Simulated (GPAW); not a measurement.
# FePt (Tetraferroplatinum) (P1) in GPAW: single point with PBE

Aim: the single point of FePt (Tetraferroplatinum) with PBE.

Program: GPAW 26.7.0. These are calculated values, not measurements. Logs are shortened: lines on timing, memory, paths and dates and some standing lists are left out, and cuts for length are marked. The log counts tension as positive stress, the text compression.

**1. The cell of the first run**

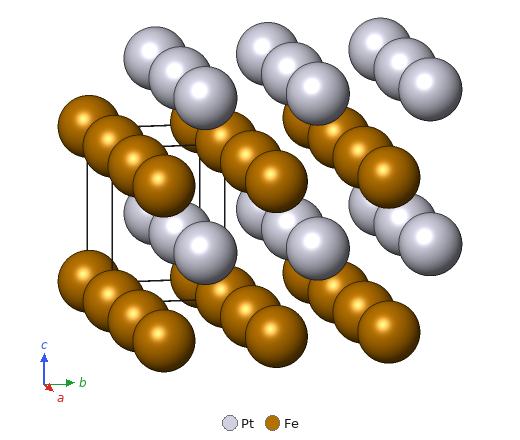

The structure, seen slightly off an axis (platinum light grey, iron orange).

**2. Single point, PBE, collinear spin, ferromagnetic start (atoms moved at random, drawn with an rms of 0.05 Å)**

File run.py:

```python
from ase.dft.bandgap import bandgap
from ase.io import read, write
from ase.units import GPa
from gpaw import GPAW, PW

atoms = read('POSCAR')
atoms.set_initial_magnetic_moments([0.0, 3.0])

calc = GPAW(mode=PW(600),
            xc='PBE',
            kpts={'size': (10, 10, 7), 'gamma': True},
            occupations={'name': 'fermi-dirac', 'width': 0.05},
            nbands=24,
            convergence={'density': 1e-05, 'energy': 1e-05},
            maxiter=150,
            txt='gpaw.txt')
atoms.calc = calc
energy = atoms.get_potential_energy()
forces = atoms.get_forces()
stress = atoms.get_stress()
calc.write('gs.gpw')
write('result.traj', atoms)
print(f'Energy: {energy:.6f} eV')
print('Forces (eV/A):')
print(forces.round(4))
print('Stress (GPa):', (stress / GPa).round(3))
print('Moments:', calc.get_magnetic_moments().round(3))
print('Fermi level:', round(calc.get_fermi_level(), 4), 'eV')
print(f'Gap: {bandgap(calc)[0]:.4f} eV, direct: {bandgap(calc, direct=True)[0]:.4f} eV')
```

File POSCAR:

```
FePt
1.0
    2.7235000000      0.0000000000      0.0000000000
    0.0000000000      2.7235000000      0.0000000000
    0.0000000000      0.0000000000      3.7200000000
Pt Fe
1 1
Direct
    0.4965890000      0.4972740000      0.5021890000
   -0.0087830000      0.0190000000      0.0115830000
```

Potentials or basis: GPAW PAW data sets (gpaw-data 1.2.1), pw.

Launch:

```console
$ OMP_NUM_THREADS=1 python run.py
```

gpaw.txt:

```text
__  _  _
 | _ |_)|_||  |
 |__||  | ||/\| - 26.7.0

Input parameters:
  mode=PW(ecut=600.0),
  convergence={'density': 1e-05, 'energy': 1e-05},
  kpts=MonkhorstPack(size=(10, 10, 7), gamma=True),
  maxiter=150,
  nbands=24,
  occupations=Occupations(name='fermi-dirac', width=0.05),
  xc=XC(name='PBE')

Diagonalizing LCAO Hamiltonian
Converting LCAO to pw mode
   .------.
  /|      |
 * |      |
 | | Pt   |
 | |      |
 | .------.
 |/      /
 *------Fe

Atoms  # Å, Bohr magnetons
|   | symbol |         x |        y |        z |    initial magnetic moments |
|---|--------|-----------|----------|----------|-----------------------------|
| 0 |     Pt |  1.352460 | 1.354326 | 1.868143 | ( 0.0000,  0.0000,  0.0000) |
| 1 |     Fe | -0.023921 | 0.051747 | 0.043089 | ( 0.0000,  0.0000,  3.0000) |

Unit cell  # Å
| periodic |        x |        y |        z |  lengths |    angles |
|----------|----------|----------|----------|----------|-----------|
|      yes | 2.723500 | 0.000000 | 0.000000 | 2.723500 | 90.000000 |
|      yes | 0.000000 | 2.723500 | 0.000000 | 2.723500 | 90.000000 |
|      yes | 0.000000 | 0.000000 | 3.720000 | 3.720000 | 90.000000 |

Number of symmetries: 1
Symmetry operations  # r_c * U_cc + t_c -> r_c
|   | kind |            matrix            |
|---|------|------------------------------|
| 0 |  E   |  1, 0, 0,  0, 1, 0,  0, 0, 1 |

BZ-sampling:
  Number of BZ points: 700
  Number of IBZ points: 352

  Monkhorst-Pack size: [10, 10, 7]
  Monkhorst-Pack shift: [0.05, 0.05, 0.0]

K-points  # in reciprocal-cell coordinates
|     |                                coordinates |     weight |
|-----|--------------------------------------------|------------|
|   0 | (  0.00000000,   0.00000000,   0.00000000) | 0.00142857 |
|   1 | (  0.00000000,   0.00000000,   0.14285714) | 0.00285714 |
|   2 | (  0.00000000,   0.00000000,   0.28571429) | 0.00285714 |
|   3 | (  0.00000000,   0.00000000,   0.42857143) | 0.00285714 |
|   4 | (  0.00000000,   0.10000000,  -0.42857143) | 0.00285714 |
|   5 | (  0.00000000,   0.10000000,  -0.28571429) | 0.00285714 |
|   6 | (  0.00000000,   0.10000000,  -0.14285714) | 0.00285714 |
|   7 | (  0.00000000,   0.10000000,   0.00000000) | 0.00285714 |
|   8 | (  0.00000000,   0.10000000,   0.14285714) | 0.00285714 |
|   9 | (  0.00000000,   0.10000000,   0.28571429) | 0.00285714 |
| ... |                                            |            |
| 351 | (  0.50000000,   0.50000000,   0.42857143) | 0.00285714 |

Plane wave coefficients: 936
Cutoff: 600.0 eV

Spin-components: 2 (collinear spins)
Bands:           24
Projectors:      12
Spin-degeneracy: 1
Datatype:        complex128

Parallelization:
  kpt:    1
  domain: 1
  band:   1

Density:
  Valence electrons: 24.0
  Components: 2
  Grid points: [16 16 24]
  Charge: 0.0  # |e|

Potential:
  Grid points: [16 16 24]

species:
  Pt:
    name:    Platinum
    Z:       78.0
    valence: 16
    core:    62
    charge:  0.0  # [|e|]
    compensation charges:
      type: gauss
      rc: 0.41  # [Å]
      lmax: 2
    cutoffs:
      filter: 2.26  # [Å]
      core: 2.26  # [Å]
    projectors
    | kind |    occ | energy [eV] | rcut [Å] |
    |------|--------|-------------|----------|
    |   6s |  1.000 |      -5.628 |    1.307 |
    |   5p |  6.000 |     -56.051 |    1.371 |
    |   6p |  0.000 |      -0.845 |    1.371 |
    |   5d |  9.000 |      -6.153 |    1.307 |
    |    s |        |      21.583 |    1.307 |
    |    d |        |      21.058 |    1.307 |

    Using partial waves for Pt as LCAO basis

  Fe:
    name:    Iron
    Z:       26.0
    valence: 8
    core:    18
    charge:  0.0  # [|e|]
    compensation charges:
      type: gauss
      rc: 0.33  # [Å]
      lmax: 2
    cutoffs:
      filter: 2.06  # [Å]
      core: 2.67  # [Å]
    projectors
    | kind |    occ | energy [eV] | rcut [Å] |
    |------|--------|-------------|----------|
    |   4s |  2.000 |      -5.291 |    1.164 |
    |   4p |  0.000 |      -1.326 |    1.058 |
    |   3d |  6.000 |      -7.505 |    1.058 |
    |    s |        |      21.920 |    1.164 |
    |    p |        |      25.885 |    1.058 |
    |    d |        |      19.706 |    1.058 |

    Using partial waves for Fe as LCAO basis

Reference energy: -534994.817367  # eV

eigensolver:
  PPCG
  Converge bands: occupied
  niter=2

density mixing:
  MSR1-Mixer
  Pratt-step length: 0.05
  Maximum mixing coefficient: 0.75
  Old densities: 10
  SVD Regularization: 0.005
  Good broyden scale: 1.0
  Trust region scale: 1.0
  Backstep threshold: 4.0
  History deletion threshold: 6.0
  Fourier metric: weight=20.0, sigma=0.015

occupation numbers:
  Fermi-Dirac:
    width: 0.0500  # eV

poisson solver:
  ecut: 4800.0  # eV

xc functional:
  name: PBE with 2 nearest neighbor stencil

convergence criteria:
- Maximum integral of absolute [dens]ity change: 1e-05 electrons / valence electron
- Maximum [total energy] change in last 3 cyles: 1e-05 eV / valence electron
- Maximum integral of absolute [eigenst]ate change: 4e-08 eV^2 / valence electron
maximum number of iterations: 150

SCF iterations
|iter     | |      energy | eigst |  dens |  magmom |
|---------|-|-------------|-------|-------|---------|
|iter:   1| |  -18.278591 | +0.18 |       |  +3.0029|
|iter:   2| |  -16.360063 | -1.96 | -0.64 |  +2.9358|
|iter:   3| |  -16.079536 | -2.94 | -1.05 |  +2.9382|
|iter:   4| |  -15.876052 | -2.56 | -1.16 |  +2.9725|
|iter:   5| |  -15.857745 | -2.97 | -1.34 |  +3.0227|
|iter:   6| |  -15.866663 | -3.43 | -1.51 |  +3.0834|
|iter:   7| |  -15.888377 | -3.04 | -1.67 |  +3.1894|
|iter:   8| |  -15.893741 | -3.72 | -2.04 |  +3.2496|
|iter:   9| |  -15.894294 | -5.08 | -2.41 |  +3.2604|
|iter:  10| |  -15.894159 | -5.20 | -2.55 |  +3.2725|
|iter:  11| |  -15.894126c| -6.26 | -3.08 |  +3.2764|
|iter:  12| |  -15.894119c| -6.57 | -3.45 |  +3.2790|
|iter:  13| |  -15.894118c| -8.09c| -4.21 |  +3.2793|
|iter:  14| |  -15.894118c| -7.88c| -4.62 |  +3.2794|
|iter:  15| |  -15.894118c| -8.52c| -5.16c|  +3.2794|

Converged in 15 steps
Energy contributions relative to reference atoms: (reference = -534994.817367)

Energy contributions:
  Kinetic:           5.122951
  Coulomb:          -5.541603
  Zero:             -0.452286
  External:          0.000000
  Xc:              -15.017700
  Entropy:          -0.010958
  Spinorbit:         0.000000
  ----------------------------
  Free energy:     -15.899597
  Extrapolated:    -15.894118

dipole moment: (6.418437, -6.246062, -8.596090)  # |e|*Ang

Total magnetic moment: (0.000000, 0.000000, 3.279397)

Local magnetic moments
|        x |        y |        z |
|----------|----------|----------|
| 0.000000 | 0.000000 | 0.381505 |  # Pt   0
| 0.000000 | 0.000000 | 2.888166 |  # Fe   1

Fermi level: 10.996
Eigenvalues  # (at kpt = [0.000, 0.000, 0.000])
| band index |      eig [eV] | occ [0-1] |      eig [eV] | occ [0-1] |
|------------|---------------|-----------|---------------|-----------|
|          0 |       -42.019 |     1.000 |       -41.709 |     1.000 |
|        ... |               |           |               |           |
|          4 |         4.613 |     1.000 |         5.190 |     1.000 |
|          5 |         4.815 |     1.000 |         5.219 |     1.000 |
|          6 |         7.516 |     1.000 |         8.579 |     1.000 |
|          7 |         7.534 |     1.000 |         8.596 |     1.000 |
|          8 |         8.053 |     1.000 |        10.176 |     1.000 |
|          9 |         8.857 |     1.000 |        10.179 |     1.000 |
|         10 |         9.039 |     1.000 |        11.565 |     0.000 |
|         11 |        10.422 |     1.000 |        12.667 |     0.000 |
|         12 |        10.565 |     1.000 |        12.686 |     0.000 |
|         13 |        10.589 |     1.000 |        12.707 |     0.000 |
|         14 |        13.234 |     0.000 |        13.410 |     0.000 |
|         15 |        20.724 |     0.000 |        21.586 |     0.000 |
|         16 |        22.667 |     0.000 |        22.963 |     0.000 |
|         17 |        22.701 |     0.000 |        22.999 |     0.000 |
|         18 |        28.529 |     0.000 |        28.313 |     0.000 |
|         19 |        29.664 |     0.000 |        30.359 |     0.000 |
|        ... |               |           |               |           |
|         23 |        33.795 |     0.000 |        34.010 |     0.000 |

No gap
No difference between direct/indirect transitions

Forces  # eV/Ang
|        x |        y |        z |
|----------|----------|----------|
| -0.06496 |  0.26182 |  0.32757 |  # Pt   0
|  0.06500 | -0.26182 | -0.32760 |  # Fe   1

Stress tensor  # eV/Ang^3
|         x |         y |         z |
|-----------|-----------|-----------|
| -0.025129 |  0.000327 |  0.000567 |
|  0.000327 | -0.024818 | -0.002279 |
|  0.000567 | -0.002279 | -0.031093 |

# Writing to gs.gpw (mode='')
```

It took 5.5 min on 1 thread of Arm Neoverse V1, shared host; peak memory 0.48 GiB.

What came out:

* Free energy: -15.8996 eV
* Pressure: 4.3 GPa
* Largest force: 0.424 eV/Å
* Band gap on the k mesh: none (metal or under the smearing width)
* Net moment: 3.28 μB per cell
* Site moments: Pt +0.38; Fe +2.89 μB

Forces in eV/Å, atoms in the order of the input:
```
Pt  -0.065  0.262  0.328
Fe   0.065 -0.262 -0.328
```
